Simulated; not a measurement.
## Geometry relaxation of Ge (part 2 of 2)

Ge (P-1, 2 atoms in the cell); DFT, LDA, plane waves, PAW; cutoff 420 eV, 14×14×14 k-mesh, Gaussian smearing of 0.15 eV. The structure derives from a Materials Project entry. The run did not end well. The settings of this run were made unusual or wrong on purpose.

Geometry of the input (Å; fractional positions):
```
-2.3964  2.5751  1.3490
2.4651  -2.5898  1.5021
2.5316  2.7250  -1.3760
Ge 0.2501  0.7516  0.4954
Ge 0.4999  0.4984  0.0046
```

### The program's output, continued
```
Crystal: 2 atoms, lattice volume = 73.471 Å³
Basis set: ecut = 420 eV, 1419 PW (Γ)
iter 1 solved again at ethr=5.17e-6 eV; its pass at ethr=3.10e-3 eV (dr2=1.45e-3 eV) is discarded
SCF iter   1: F=—  HF=-8458.714134 eV  |F-HF|=—  |Δ(HF+E_count)|=         —  Δρ=1.77e-3  dr2=1.43e-3  ethr=5.17e-6  ⟨swp⟩=2.0  Hψ=156452  notcnv=0
preconditioner: auto → LDOS  [metal: Δε(μ)=0.001 eV  Ē_g=23.262 eV  σ=0.150 eV  W_gap=0.00  n_scr=16 (ndim 8)  ℏωp=22.9 eV  f_vac=0.404  D(μ)=1.88/eV (n_scr^D=16)  β→1.0]
SCF iter   2: F=—  HF=-8458.713232 eV  |F-HF|=—  |Δ(HF+E_count)|=   9.02e-4  Δρ=3.16e-3  dr2=3.98e-3  ethr=5.12e-6  ⟨swp⟩=3.1  Hψ=56693  notcnv=0
SCF iter   3: F=—  HF=-8458.706943 eV  |F-HF|=—  |Δ(HF+E_count)|=   6.29e-3  Δρ=3.89e-4  dr2=8.34e-5  ethr=5.12e-6  ⟨swp⟩=2.0  Hψ=44671  notcnv=0
SCF iter   4: F=—  HF=-8458.706761 eV  |F-HF|=—  |Δ(HF+E_count)|=   1.82e-4  Δρ=8.83e-5  dr2=5.42e-6  ethr=2.98e-7  ⟨swp⟩=2.0  Hψ=44160  notcnv=0
SCF iter   5: F=—  HF=-8458.706760 eV  |F-HF|=—  |Δ(HF+E_count)|=   1.14e-6  Δρ=2.23e-5  dr2=3.58e-7  ethr=1.94e-8  ⟨swp⟩=2.0  Hψ=44202  notcnv=0
SCF iter   6: F=-8458.706760 eV  HF=-8458.706760 eV  |F-HF|=1.19e-8  |Δ(HF+E_count)|=   1.80e-8  Δρ=4.61e-6  dr2=2.29e-8  ethr=7.14e-10  ⟨swp⟩=5.0  Hψ=110777  notcnv=0
SCF 7 converged in 6 iterations: F = -8458.706760 eV  dr2 = 2.29e-8
relax step   7: F+E_penalty+E_count = -8458.70676010 eV  Δ(F+E_penalty+E_count) = -5.704e0 eV  max|allowed force component| = 9.488e-1 eV/Å  Δτ_max = 0.0246 Å  P = +123.023 GPa  Ω = 73.471 Å³  energy of the carried Pulay correction = -7.249e-3 eV  (6 SCF iters, dr2 threshold 2.00e-7 eV, accepted)
Crystal: 2 atoms, lattice volume = 81.345 Å³
Basis set: ecut = 420 eV, 1589 PW (Γ)
iter 1 solved again at ethr=7.62e-6 eV; its pass at ethr=3.10e-3 eV (dr2=2.13e-3 eV) is discarded
SCF iter   1: F=—  HF=-8464.857844 eV  |F-HF|=—  |Δ(HF+E_count)|=         —  Δρ=1.82e-3  dr2=1.90e-3  ethr=7.62e-6  ⟨swp⟩=2.7  Hψ=155082  notcnv=0
preconditioner: auto → LDOS  [metal: Δε(μ)=0.002 eV  Ē_g=5.978 eV  σ=0.150 eV  W_gap=0.01  n_scr=16 (ndim 8)  ℏωp=11.6 eV  f_vac=0.418  D(μ)=2.12/eV (n_scr^D=16)  β→1.0]
SCF iter   2: F=—  HF=-8464.850714 eV  |F-HF|=—  |Δ(HF+E_count)|=   7.13e-3  Δρ=4.86e-3  dr2=1.09e-2  ethr=6.80e-6  ⟨swp⟩=3.1  Hψ=58845  notcnv=0
SCF iter   3: F=—  HF=-8464.833368 eV  |F-HF|=—  |Δ(HF+E_count)|=   1.73e-2  Δρ=2.78e-4  dr2=4.57e-5  ethr=6.80e-6  ⟨swp⟩=3.0  Hψ=53916  notcnv=0
SCF iter   4: F=—  HF=-8464.833224 eV  |F-HF|=—  |Δ(HF+E_count)|=   1.45e-4  Δρ=7.67e-5  dr2=4.33e-6  ethr=1.63e-7  ⟨swp⟩=2.0  Hψ=44213  notcnv=0
SCF iter   5: F=—  HF=-8464.833225 eV  |F-HF|=—  |Δ(HF+E_count)|=   1.26e-6  Δρ=3.01e-5  dr2=7.77e-7  ethr=1.55e-8  ⟨swp⟩=2.0  Hψ=44140  notcnv=0
SCF iter   6: F=-8464.833225 eV  HF=-8464.833225 eV  |F-HF|=1.40e-8  |Δ(HF+E_count)|=   2.92e-8  Δρ=5.31e-6  dr2=3.61e-8  ethr=7.14e-10  ⟨swp⟩=5.0  Hψ=110524  notcnv=0
SCF 8 converged in 6 iterations: F = -8464.833225 eV  dr2 = 3.61e-8
relax step   8: F+E_penalty+E_count = -8464.83322481 eV  Δ(F+E_penalty+E_count) = -6.126e0 eV  max|allowed force component| = 6.849e-1 eV/Å  Δτ_max = 0.0181 Å  P = +120.961 GPa  Ω = 81.345 Å³  energy of the carried Pulay correction = -8.281e-3 eV  (6 SCF iters, dr2 threshold 2.00e-7 eV, accepted)
```

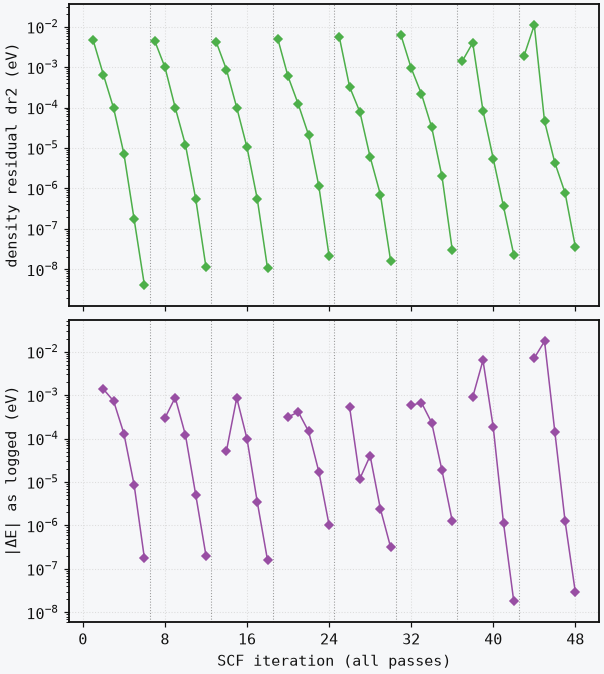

*Convergence of the self-consistent field: density residual dr2 and size of the energy change against the SCF iteration. The dotted lines part the SCF passes of the relaxation: geometry steps, rejected trials and re-solves on a re-selected basis.*

The 8 passes take 6 iterations each, 48 in all.

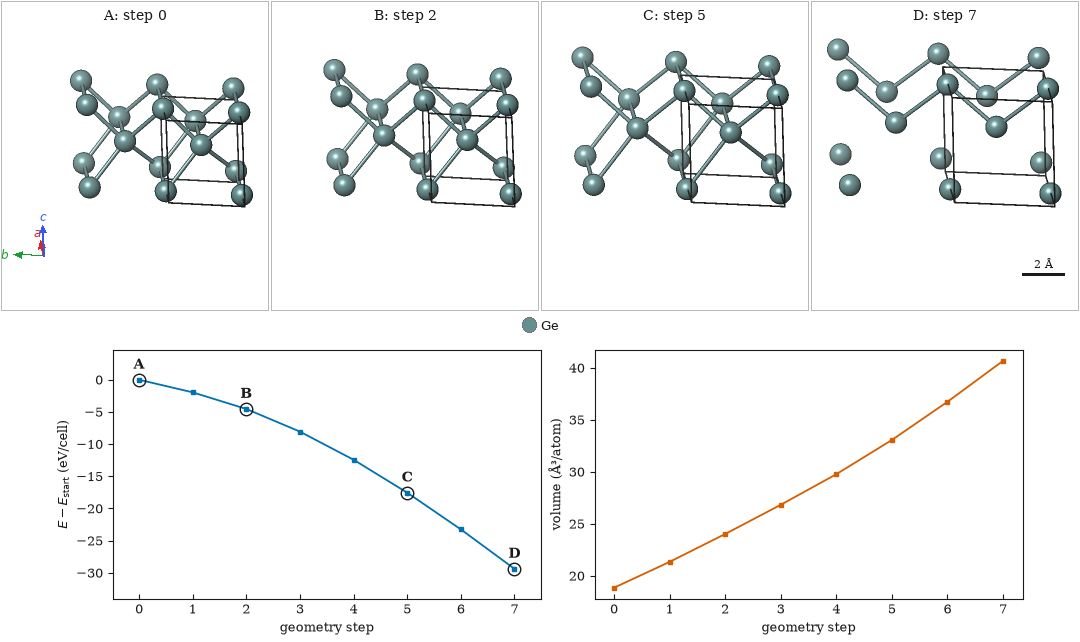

*Frames of the relaxation (ball-and-stick view of the cell of the calculation, set on other vectors, repeated 2 × 2 × 1, seen at an oblique angle) above the curves, on which the letters mark them (the first geometry is step 0 here and step 1 in the log).*

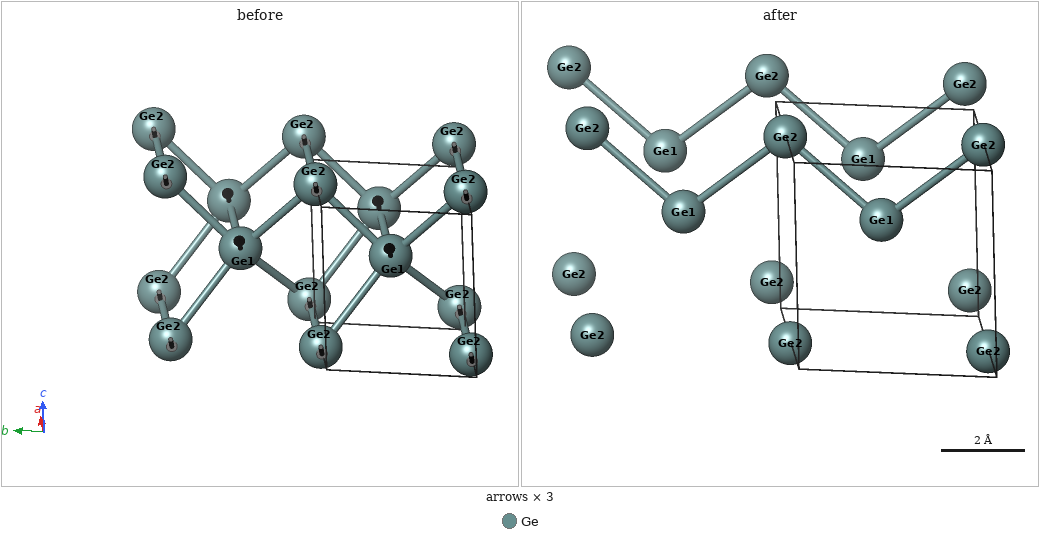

*Before (left) and after (right) the relaxation, at one scale (ball-and-stick view of the cell of the calculation, set on other vectors, repeated 2 × 2 × 1, seen at an oblique angle). The black arrows give the displacements (without the part carried along by the change of the cell), magnified 3 times.*

The run was cut off at its time limit before the relaxation converged, so the last structure is only a point on the way. The largest moves relative to the cell, 0.27 Å, are those of Ge1 and Ge2. Cell: a 2.852 → 3.717 Å (+30.3 %), b 3.768 → 4.991 Å (+32.5 %), c 3.966 → 5.032 Å (+26.9 %), α 86.5° → 87.6°, β 70.4° → 70.7°, γ 70.2° → 68.0°. Volume +115.8 %. Distances before and after: Ge1–Ge2 2.644 → 3.760 Å, Ge1–Ge1 2.852 → 3.717 Å. Near contacts open: Ge1–Ge2 (2.64 → 3.76 Å). Among the angles that change: Ge2–Ge1–Ge2 91.5° → 102.7°. The space group stays P-1 (No. 2). After 7 geometry steps the energy has fallen by 29.373 eV per cell of the calculation. The largest force component goes from 0.55 to 0.68 eV/Å. Pressure: 57.70 GPa at the start and 120.96 GPa at the end. (Atoms are counted from 1 in the order of the input.)

```
Crystal: 2 atoms, lattice volume = 89.720 Å³
Basis set: ecut = 420 eV, 1759 PW (Γ)
```

### Trajectory as extended XYZ (Å, eV, eV/Å), 8 frames, from step=1 to step=8
```
2
Lattice="-2.3964 2.5751 1.3490 2.4651 -2.5898 1.5021 2.5316 2.7250 -1.3760" Properties=species:S:1:pos:R:3:forces:R:3 step=1 energy=-8435.45985 pressure_GPa=57.70
Ge    2.5075    0.0476    0.7848    0.3579  -0.1920  -0.5458
Ge    0.0424    0.0089    1.4166   -0.3579   0.1920   0.5458
2
Lattice="-2.5077 2.6927 1.4246 2.5686 -2.6999 1.5510 2.6333 2.8266 -1.4377" Properties=species:S:1:pos:R:3:forces:R:3 step=2 energy=-8437.41509 pressure_GPa=65.64
Ge    2.6115    0.0362    0.7940    0.1249  -0.6783  -1.0642
Ge    0.0351    0.0219    1.4943   -0.1249   0.6783   1.0642
2
Lattice="-2.6138 2.8132 1.5011 2.6671 -2.8113 1.5989 2.7316 2.9318 -1.4977" Properties=species:S:1:pos:R:3:forces:R:3 step=3 energy=-8439.99894 pressure_GPa=78.12
Ge    2.7088    0.0123    0.7866   -0.4871  -1.5286  -2.2020
Ge    0.0305    0.0493    1.5891    0.4871   1.5286   2.2020
2
Lattice="-2.7117 2.9366 1.5780 2.7580 -2.9230 1.6433 2.8215 3.0377 -1.5528" Properties=species:S:1:pos:R:3:forces:R:3 step=4 energy=-8443.52081 pressure_GPa=93.49
Ge    2.7864   -0.0285    0.7529   -2.1279  -0.9399  -2.9663
Ge    0.0382    0.0961    1.7083    2.1279   0.9399   2.9663
2
Lattice="-2.8017 3.0627 1.6526 2.8439 -3.0355 1.6872 2.9033 3.1447 -1.6021" Properties=species:S:1:pos:R:3:forces:R:3 step=5 energy=-8447.88693 pressure_GPa=108.10
Ge    2.8289   -0.0523    0.7134   -3.3889   0.8402  -1.7363
Ge    0.0763    0.1273    1.8340    3.3889  -0.8402   1.7363
2
Lattice="-2.8950 3.1905 1.7227 2.9382 -3.1527 1.7404 2.9887 3.2564 -1.6520" Properties=species:S:1:pos:R:3:forces:R:3 step=6 energy=-8453.00271 pressure_GPa=118.64
Ge    2.8581   -0.0435    0.7075   -1.3826  -0.2887   0.9251
Ge    0.1377    0.1238    1.9340    1.3826   0.2887  -0.9251
2
Lattice="-2.9945 3.3187 1.7908 3.0404 -3.2727 1.7991 3.0812 3.3715 -1.7047" Properties=species:S:1:pos:R:3:forces:R:3 step=7 energy=-8458.70676 pressure_GPa=123.02
Ge    2.9278   -0.0536    0.7517   -0.7155  -0.4648   0.9488
Ge    0.1674    0.1374    1.9880    0.7155   0.4648  -0.9488
2
Lattice="-3.0941 3.4465 1.8590 3.1432 -3.3916 1.8573 3.1750 3.4865 -1.7561" Properties=species:S:1:pos:R:3:forces:R:3 step=8 energy=-8464.83323 pressure_GPa=120.96
Ge    3.0087   -0.0661    0.7964   -0.3758  -0.4005   0.6849
Ge    0.1872    0.1546    2.0415    0.3758   0.4005  -0.6849
```

### Outcome

| quantity | value |
| --- | --- |
| outcome | stopped at the time limit |
| space group (tolerance 0.01 Å) | P-1 (2) |
| final cell | a = 4.991 Å, b = 4.983 Å, c = 5.032 Å, α = 101.75°, β = 92.45°, γ = 136.24° |
| wall time | 6.7 min (CPU time 13 min) |
| peak memory | 1.2 GiB |

### What went wrong

A setting was made wrong on purpose: a density cutoff below the usual four times the waves' (`basis.ecutrho_ratio`). The density grid cannot represent the products of the waves. The run was cut off by its time limit, so the output is incomplete. The program warns: the cutoff is below the recommended one.

Hardware used: 2 threads of Arm Neoverse V1. The host was shared with other jobs. The program was a development build.
